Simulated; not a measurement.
```
CELL_PARAMETERS angstrom
3.23487 0.00000 0.00000
-1.61743 2.80148 0.00000
0.00000 0.00000 5.21231
ATOMIC_POSITIONS crystal
Zn 0.66667 0.33333 0.50043
Zn 0.33333 0.66667 0.00043
O 0.66667 0.33333 0.87988
O 0.33333 0.66667 0.37988
```

Space group P6₃mc; a cell that goes back to a database of computed crystals (as listed there, or changed since), not necessarily the ambient phase.

Level of theory: DFT r2SCAN, scalar-relativistic, plane waves, PAW.

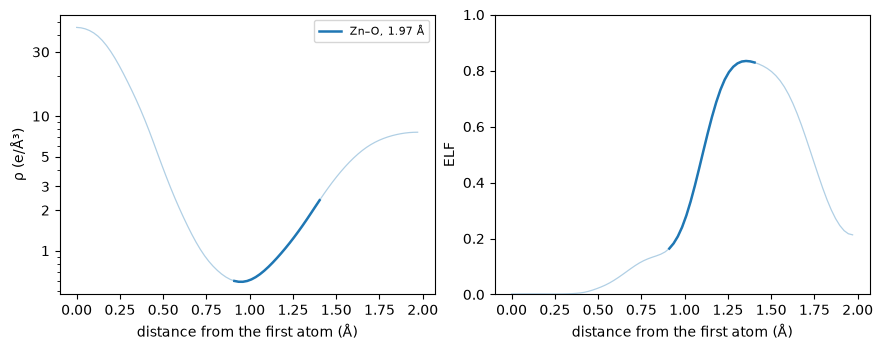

ZnO. Valence pseudo-density and ELF along straight lines between neighbouring atoms. Thin, pale parts lie inside the atomic spheres.

The density is the valence pseudo-density of a PAW calculation; it isn't the true density close to the nuclei.

Q: What can be read from the curves?

A: Zn–O (1.97 Å): ρ is about 0.6 e/Å³ halfway; the ELF peaks at about 0.85 in the valence shell of O, 0.6 Å from its nucleus, and is about 0.25 at the midpoint (no shared electron pair shows on this line).

Cost: a run of the r2SCAN cell relaxation behind this (4 atoms in its input) took 2.3 min of wall time on one thread of Intel Xeon at 2.5 GHz (Skylake/Cascade Lake), with a peak memory of 0.54 GiB. The host was shared with other jobs. The program was a development build.
